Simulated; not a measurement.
**MoSe2: a trial structure relaxed**

Where does MoSe2 go from the start given, structure listed in a database for this formula (R3m, No. 160)?

Program: an electronic-structure code. Level of theory: DFT PBE, scalar-relativistic, plane waves, PAW. These are calculated values, not measurements.

## 1. The starting structure

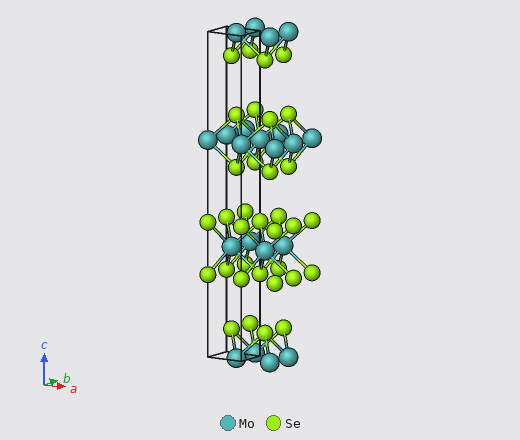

Start, viewed slightly off an axis; molybdenum teal, selenium green. 2×2×1 cells are drawn. The cell drawn here is the conventional one.

As a file:

```
CELL_PARAMETERS angstrom
1.66007 0.95844 6.85979
-1.66007 0.95844 6.85979
0.00000 -1.91688 6.85979
ATOMIC_POSITIONS crystal
Mo 0.66676 0.66676 0.66676
Se 0.41384 0.41384 0.41384
Se 0.25306 0.25306 0.25306
```

## 2. Quick check of gap, pressure and forces

input.yaml

```yaml
crystal:
  lattice:
    - [1.6600684646, 0.9584409749, 6.859786385]
    - [-1.6600684646, 0.9584409749, 6.859786385]
    - [0.0, -1.9168819498, 6.859786385]
  atoms:
    - { symbol: Mo, position: [0.66675996, 0.66675996, 0.66675996], spin: 1.0 }
    - { symbol: Se, position: [0.41384459, 0.41384459, 0.41384459] }
    - { symbol: Se, position: [0.25306245, 0.25306245, 0.25306245] }
basis:
  ecutwfc: 420
kpoints:
  mp_grid: { grid: [6, 6, 6] }
hamiltonian:
  xc: pbe
scf:
  occupations: { method: gaussian, width: 0.1 }
  lower_state_search: "off"
output:
  forces: true
  stress: true
  eigenvalues: true
  populations: true
magnetization:
  spin_polarized: true
```

Command:

```sh
$ dft run input.yaml --threads 4 --pin off --max-ram 8192MiB --backend cpu --events-out ev --progress --plain --runs-dir out
```

The log of the run, cut to the lines that bear on the results:

```text
Warning: RAYON_NUM_THREADS=4 ignored (pool sized by the plan → 4); use --threads N
[...]
Pseudopotentials: kind: paw
Pseudopotential: Mo, paw, valence charge 14, recommended cutoff 420 eV (normal), Mo.paw
Pseudopotential: Se, paw, valence charge 16, recommended cutoff 420 eV (normal), Se.paw
Functional definition: PBE
[...]
Crystal: 3 atoms, lattice volume = 65.487 Å³
Basis set: ecut = 420 eV, 1289 PW (Γ), FFT grids on a1−a3, a2−a3, a3, exchange–correlation on 48×48×96 points (8 copies of the dense FFT grid, shifted against one another)
Bands: 29, of which v1, the nominal top of the filled ones, is band 23 counted from 1 (22 counted from 0)
Symmetry: 6 space group operations
Space group: R3m (ITA 160), of the structure as read, at distance tolerance 4.0e-5 Å
Magnetic group: BNS 160.65 (UNI 1295), of the structure as read, at distance tolerance 4.0e-5 Å
[...]
WARN: the starting moments were not kept: the SCF closed with an absolute magnetisation of 4.4e-6 μB, where they sum to 1 μB in size (1 site). That is at most 0.1 of that sum. Measured as dr2_m measures the in/out step, that magnetisation stands 1.5e-12 eV from none, at or under the [...]
Per-site moments (μB) at R_I (Å): [(-7.959531553561342e-7, 1.0443367617168773), (6.768669055759412e-7, 1.0446350879515534), (6.583479341619147e-7, 1.0443367617168773)]
Free energy (F): -15896.218437 eV
[...]
E sigma→0 (E₀):  -15896.218437 eV
Fermi energy:    11.543435 eV
[...]
--- Forces (eV/Å), atoms counted from 1 ---
  atom   1  Mo     0.00000000    -0.00000000     0.02089363
  atom   2  Se     0.00000000     0.00000000     0.20345818
  atom   3  Se    -0.00000000     0.00000000    -0.22435166
[...]
--- Stress (GPa, compression-positive) ---
        0.878546       0.000000       0.000000
        0.000000       0.878546       0.000000
        0.000000       0.000000       2.374127
  P = ⅓ Tr σ = 1.3771 GPa (13.771 kbar)
--- Band table (eV; the first three rows and the last of 64) ---
[...]
--- Löwdin populations: 3 sites ---
  site symbol       q [e]    m [muB]
     0     Mo     13.7525    -0.0000
     1     Se     16.0391     0.0000
     2     Se     16.0408     0.0000
  spilling = 0.003643 (of n_electrons = 46.000000)
```

It took 6.5 s on 4 threads of AMD EPYC 7R43 (Zen 3), shared host; peak memory 0.47 GiB.

Per atom:

```tsv
atom	Löwdin electrons
Mo1	13.75
Se2	16.04
Se3	16.04
```

The Löwdin counts miss 0.17 of the 46 electrons, which the atomic orbitals do not span, so they are no charges.

The probe gives pressure 1.4 GPa, largest force 0.22 eV/Å, gap on this mesh 1.14 eV. By this gap the next run takes a mesh of 12×12×12 and a smearing of 0.02 eV.

(Continued in part 2 of 4.)
